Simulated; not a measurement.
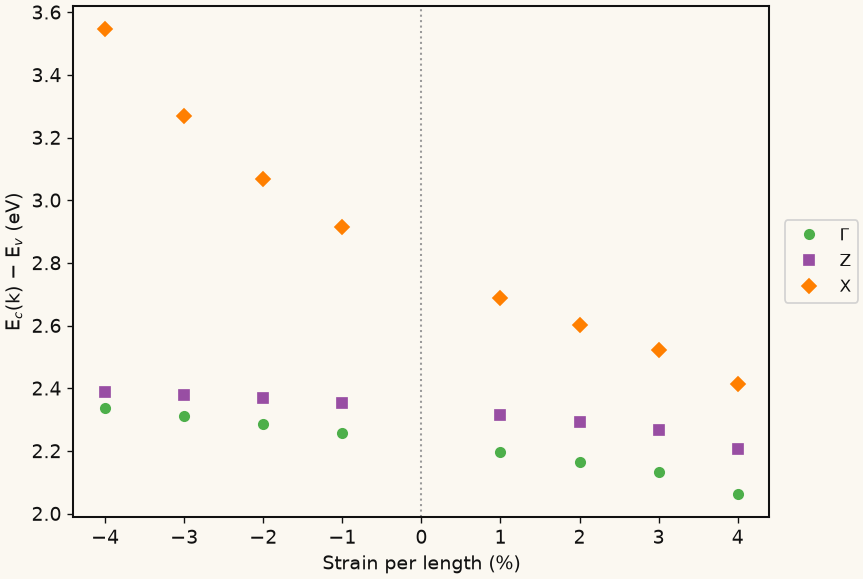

Lowest conduction level at each named k point, counted from the valence-band top at A. The names follow the standardised cell of this lattice; in reduced coordinates of the cell that was run, Z is (0, 0, 0.5), X is (0, 0.5, 0) and A is (0.5, 0.5, 0.5). One run is left out (dotted line).

System: BaTiO3, space group P4mm, 5 atoms in the cell, relaxed with r2SCAN; unstrained, a = 3.972 Å, c = 4.113 Å (tetragonal axes). The cell is strained biaxially in the xy plane; the length along z and the atoms are relaxed again with r2SCAN. Points keep the names and reduced coordinates of the unstrained primitive cell. r2SCAN, built-in PAW set, no spin polarisation, no spin-orbit coupling, 6×6×6 k mesh, 500 eV cutoff.

```csv
strain,Γ (eV),Z (eV),X (eV)
−4 %,2.34,2.39,3.55
−3 %,2.31,2.38,3.27
−2 %,2.29,2.37,3.07
−1 %,2.26,2.35,2.92
+1 %,2.20,2.31,2.69
+2 %,2.16,2.29,2.60
+3 %,2.13,2.27,2.52
+4 %,2.06,2.21,2.42
```

Question: Fill in the row for 0 %.

Answer: Fits through the other points give 2.23 eV at Γ, 2.34 eV at Z and 2.79 eV at X (parabolas). The run itself gives 2.23, 2.33 and 2.79 eV, within 0.01 eV of the estimates.

The valence top at A is single at −4 % and twofold at +4 %, so the reference level changes its character along the series. The PAW data sets were made with another functional. LDA, GGA and most meta-GGA functionals understate gaps. The cell comes from a database of computed structures, and whether it is the stable form of this composition wasn't checked. R is left out: the lowest level there has a kink along the series, as when two levels cross.

Time and hardware: 9 timed runs behind this (r2SCAN single point; inputs of 5 atoms) took 6.2 to 7.5 s of wall time each (median 6.7 s), on 2 threads of AMD EPYC 7R13 (Zen 3). Launch command: `dft run input.yaml --threads 2 --pin off --max-ram 20275MiB --backend cpu --events-out ev --progress --plain --runs-dir out`. The hosts were shared, so the times are rough. The program was a development build.
